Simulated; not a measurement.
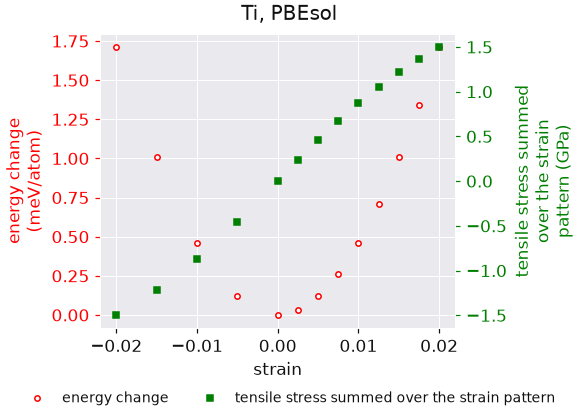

**Figure.** Energy change and tensile stress summed over the strain pattern against strain for Ti, space group Fm-3m (No. 225).

The points at strain −0.015, −0.005, 0.01 and 0.02 follow from computed ones by symmetry.

The energy change is 1.71 meV/atom at strain −0.0200 and 1.71 meV/atom at 0.0200; the lowest computed point is at strain 0.0000 (0.00 meV/atom). The tensile stress summed over the strain pattern rises from −1.496 GPa at strain −0.0200 to 1.496 GPa at 0.0200, and changes sign near 0.0000. The slope of tensile stress is 91.4 GPa. The tensile stress at start is 0 GPa.

How it was computed, with an electronic-structure code: homogeneous strain of a crystal along one Voigt pattern with engineering shear, fractional coordinates fixed, by plane-wave density functional theory with PAW datasets, free energies less that of the undisturbed cell; scalar-relativistic. Level: PBEsol, no spin polarisation.

wave cutoff 420 eV; k mesh 10×10×10; occupations Gaussian; smearing width 0.15 eV; k shift (0, 0, 0) (mesh steps); start as given; strain pattern (1, -1, 0, 0, 0, 0) (xx yy zz yz xz xy with engineering shear).

Starting cell:
```xyz
1
Lattice="0.0000 2.0300 2.0300 2.0300 0.0000 2.0300 2.0300 2.0300 0.0000" Properties=species:S:1:pos:R:3 pbc="T T T"
Ti    0.0000    0.0000    0.0000
```

Caveats: coarse k mesh; reference crystal is not relaxed.

Time and hardware: 9 of the runs behind this (PBEsol single point) took 2 to 5.6 s of wall time each (median 5.2 s), on one thread of Intel Xeon at 2.5 GHz (Skylake/Cascade Lake). Launch command: `dft run input.yaml --threads 1 --pin off --max-ram 2560MiB --backend cpu --events-out ev --progress --plain --runs-dir out`. The hosts were shared with other jobs. The program was a development build.
